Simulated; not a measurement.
Here is a crystal structure:

```xyz
12
Lattice="3.4207 0.0000 0.0000 0.0000 6.2335 0.0000 0.0000 0.0000 14.8792" Properties=species:S:1:pos:R:3 pbc="T T T"
Te    0.0000    2.0778    9.3518
Te    1.7104    1.0389    1.9122
Te    1.7104    1.0389    5.5274
Te    0.0000    2.0778   12.9670
Mo    0.0000    2.0778    3.7198
Mo    1.7104    1.0389   11.1594
Te    1.7104    5.1945    9.3518
Te    0.0000    4.1556    1.9122
Te    0.0000    4.1556    5.5274
Te    1.7104    5.1945   12.9670
Mo    1.7104    5.1945    3.7198
Mo    0.0000    4.1556   11.1594
```

Characterise the structure given above.

The structure is one of Te2Mo. Symmetry: Cmcm (No. 63), base-centred orthorhombic lattice. The cell has 12 atoms, namely 8 Te, 4 Mo. Te is linked to three Mo in a trigonal pyramidal arrangement at 2.70 to 2.75 Å. The neighbours of Mo are six Te in a trigonal prismatic arrangement at 2.70 to 2.75 Å. The contacts within bonding distance build Te2Mo layers parallel to (001).

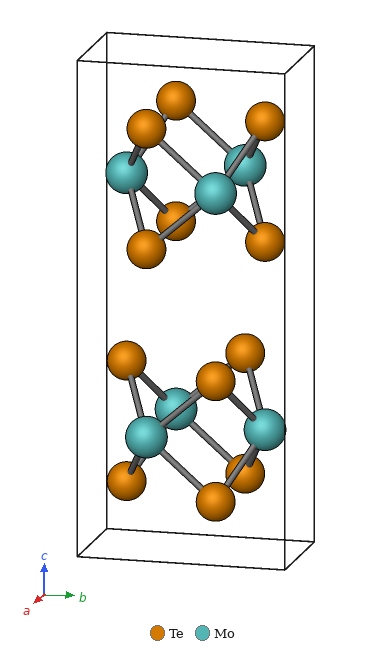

A ball-and-stick rendering, viewed slightly off an axis. The conventional unit cell is drawn as a box.

The structure comes from a structure listed in the Materials Project. Later steps of the study changed the cell or its atoms. It was set up as input for a calculation with the program.

Time and hardware: the r2SCAN cell relaxation behind this (6 atoms in its input) was stopped at its time limit after 7.8 min of wall time on one thread of AMD EPYC (Zen 3), with a peak memory of 1.5 GiB. Command: `dft run input.yaml --threads 1 --pin off --max-ram 2560MiB --backend cpu --events-out ev --progress --plain --runs-dir out`. The host was shared, so the time is rough. The program was a development build.
